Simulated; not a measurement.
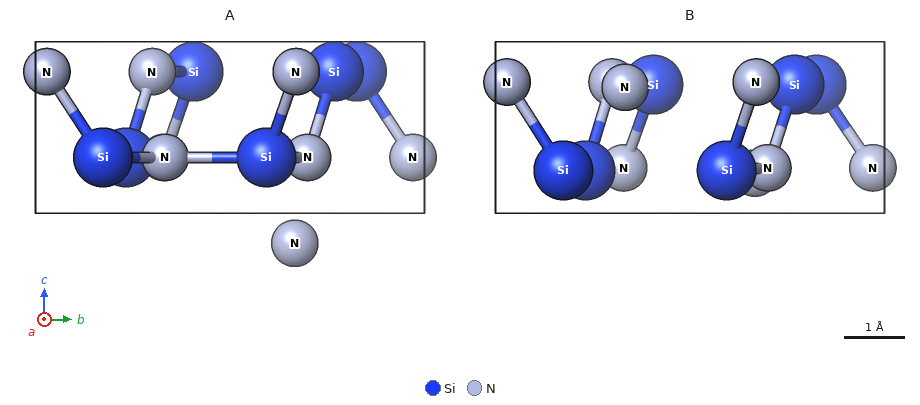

Two geometries of solid Si3N4 (set up in P6_3), drawn at one scale. One is the start of a relaxation, the other its converged end. The picture is a ball-and-stick view of the cell of the calculation, seen along the a axis.

Method: DFT PBE+D3(BJ), scalar-relativistic, plane waves, PAW. Settings: plane-wave cutoff 420 eV; k-point mesh 6 × 6 × 8; occupations gaussian; smearing width 0.02 eV; no spin polarisation; atoms relaxed in a fixed cell; force threshold 0.01 eV/Å; at most 40 steps.

Which of the two is the end point?

Structure A is the relaxed one. Case: the database's cell, atoms relaxed. The largest moves, 1.19 Å, are those of N atoms. Largest moves by element: N 1.19 Å, Si 0.22 Å. The lattice vectors keep their values. Near-neighbour distances that change, for instance: N–Si 2.287 → 3.377 Å, N–Si 2.229 → 1.727 Å, N–Si 1.772 → 1.734 Å, N–Si 1.699 → 1.734 Å. New near contacts form, among them: N–Si (2.23 → 1.73 Å). Bond angles that change, for instance: Si–N–Si 125.4° → 123.1°, Si–N–Si 120.9° → 123.1°. The space group (tolerance 0.01 Å) goes from P6_3 (No. 173) to P6_3/m (No. 176). The energy falls by 714 meV per atom in 10 geometry steps. The largest force component goes from 2.2 to 0.0006 eV/Å.

Cost: the PBE+D3(BJ) relaxation behind this (14 atoms in its input) took 2.9 min of wall time on 4 threads of Intel Xeon at 2.5 GHz (Skylake/Cascade Lake), with a peak memory of 0.6 GiB. Command: `dft run input.yaml --threads 4 --pin off --max-ram 10240MiB --backend cpu --events-out ev --progress --plain --runs-dir out`. The host was shared, and the program was a development build.
